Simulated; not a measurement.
System: zincblende CdS, space group F-43m (No. 216), 2 atoms in the primitive cell, relaxed with r2SCAN; cubic a = 5.878 Å. Starting point: HSE06, built-in PAW set, no spin polarisation, no spin-orbit coupling, 6×6×6 k mesh, 420 eV cutoff, fixed occupations. Many-body step: G0W0 with empty bands 278, screening cutoff 180 eV and frequency treatment contour deformation.

In HSE06 the smallest gap over these k points is 2.11 eV, with direct gaps of 2.11 eV at Γ, 4.84 eV at L and 6.41 eV at X.

### What does G0W0 give?

Over the k points that were corrected, the smallest gap goes from 2.11 eV in HSE06 (direct at Γ) to 2.47 eV in G0W0 (direct at Γ), a change of +0.36 eV (+17 %). Counted from the valence top, the lowest empty level moves by +0.36 eV at Γ, +0.49 eV at L and +0.39 eV at X; over the 7 points that were corrected the shifts run from +0.36 to +0.49 eV: a spread of 0.13 eV on a mean of 0.42 eV, so one scissor shift describes this level only roughly. Only two empty levels a point were corrected, so a higher one could drop under them. The quasiparticle weight (renormalisation factor) lies between 0.77 and 0.83 for the top filled and first empty levels.

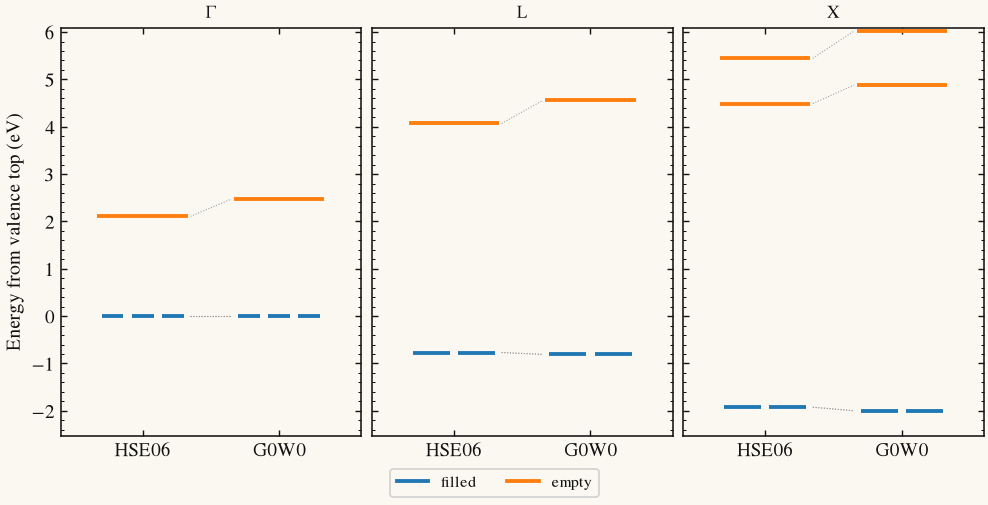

Levels at Γ, L and X in HSE06 and in G0W0, each set counted from its own valence top. Degenerate partners of corrected states are drawn at the same energy.

```csv
k point,HSE06 direct gap (eV),G0W0 direct gap (eV)
Γ,2.11,2.47
L,4.84,5.36
X,6.41,6.88
```

The filled d shell of Cd makes GW gaps converge slowly, so they lie under their value at the basis limit. The k mesh is thin for GW. The PAW data sets were made with another functional. The usual form of CdS is wurtzite, though both occur. Bands, cutoffs and mesh are finite, so these values aren't at the basis limit.

The run behind this (2 atoms in its input) took 87 s on one NVIDIA H100 GPU, with 2 threads of AMD EPYC 7R13 (Zen 3). The host was shared, so the time is rough. The program was a development build.
